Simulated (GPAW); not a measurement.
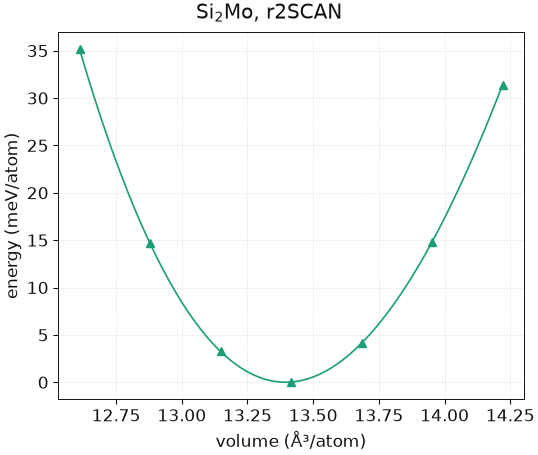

Computed with GPAW 26.7.0: PAW DFT in plane waves, on a grid or in atomic orbitals, no spin polarisation; energies at scaled volumes of the given cell, shape and fractions fixed, counted from the fit's minimum, third-order Birch-Murnaghan fit. Level: r2SCAN.

- k mesh: 8×8×8
- occupations: Fermi–Dirac
- smearing width: 0.05 eV
- potentials: GPAW PAW data sets (gpaw data 1.2.1)
- wave cutoff: 600 eV
- program settings: basis pw

Cell as given: a = 4.535 Å, b = 4.535 Å, c = 4.535 Å, α = 138.68°, β = 138.68°, γ = 59.86°; 3 atoms.

Energy against volume for Si₂Mo, space group I4/mmm (No. 139).

A third-order Birch–Murnaghan fit gives V0 = 13.39 Å³/atom, B0 = 220 GPa and B′ = 4.4. The energy is 35.16 meV/atom at volume 12.61 Å³/atom and 31.42 meV/atom at 14.22 Å³/atom; the lowest computed point is at volume 13.42 Å³/atom (0.02 meV/atom), in a single well.

Limits of the calculation: the atomic fractions, and in a volume scan the shape, are frozen while scaling, which makes layered, chain and framework solids too stiff.

Time and hardware: the r2SCAN equation of state behind this (3 atoms in its input) took 7.3 min (wall time) on 4 MPI ranks of Arm Neoverse V1. The host was shared with other jobs.
